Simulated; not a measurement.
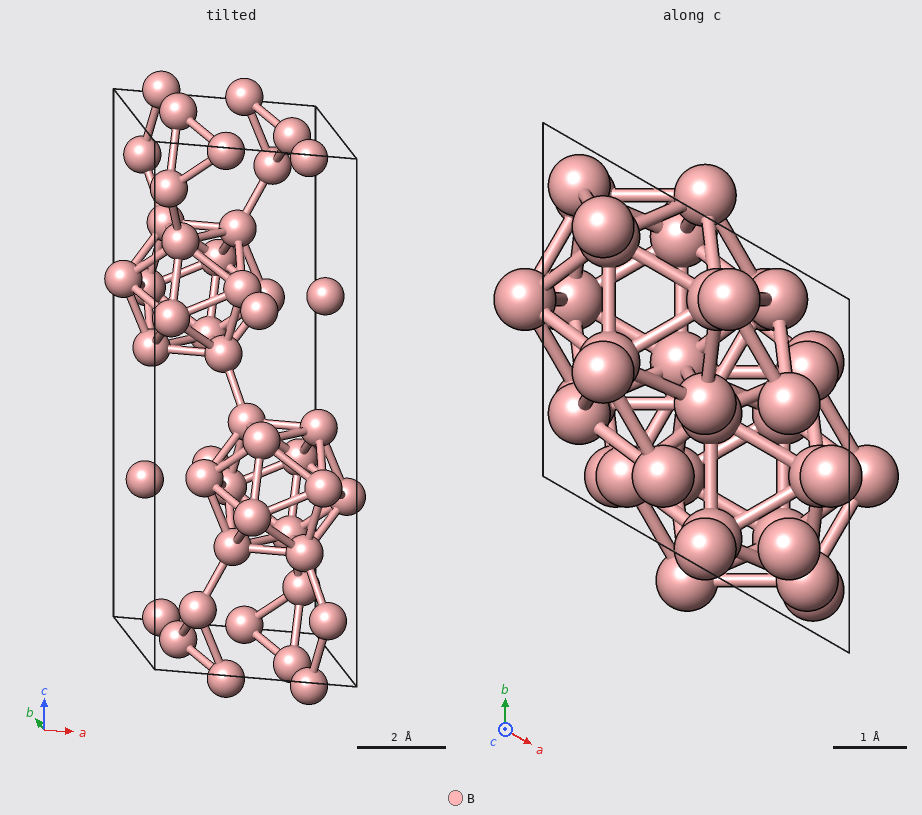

The image is a ball-and-stick drawing of a crystal, viewed slightly off an axis and along the c axis. The wireframe shows the conventional unit cell.

B, space group R-3m (No. 166), a = 4.899 Å, b = 4.899 Å, c = 12.514 Å, α = 90.00°, β = 90.00°, γ = 120.00°. The cell started as a structure listed in the Materials Project. Earlier steps of the study may have refined or changed the cell and positions. A calculation with the program used it as input.

This one geometry was computed with an electronic-structure code (DFT, plane waves, PAW) at four levels of theory: r2SCAN, PBE, HSE06 and PBE0. It was relaxed beforehand with r2SCAN.

### Which level gives the highest pressure at this volume, and what does that say about its equilibrium volume?

Highest: PBE (1.0 GPa), which points to the largest equilibrium volume. Lowest, with the smallest volume: HSE06 (-2.2 GPa) and PBE0 (-2.3 GPa). Levels within 0.5 GPa of each other can't be told apart.

### How does the band gap change with the level of theory?

PBE: a gap of 1.55 eV, indirect; r2SCAN: a gap of 1.60 eV, indirect; HSE06: a gap of 2.10 eV, indirect; PBE0: a gap of 2.77 eV, indirect.

### Collect the results in a table.

| level | cutoff (eV) | k-mesh of the run's cell | gap (eV) | pressure (GPa) |
| --- | --- | --- | --- | --- |
| r2SCAN | 500 | 6×6×6 | 1.60 | 0.0 |
| PBE | 420 | 6×6×6 | 1.55 | 1.0 |
| HSE06 | 420 | 4×4×4 | 2.10 | -2.2 |
| PBE0 | 420 | 4×4×4 | 2.77 | -2.3 |

Gaps are taken on the k-mesh, the band path or extra points of each run.

Wall-clock times with 12 atoms in the input: r2SCAN single point, 19 s; PBE band structure, 20 s; PBE0 single point, 23 s; HSE06 single point, 52 s. They ran on one NVIDIA H100 GPU, with 2 threads of AMD EPYC 7R13 (Zen 3). This isn't a like-for-like benchmark. The hosts were shared, so the times are rough. The program was a development build.
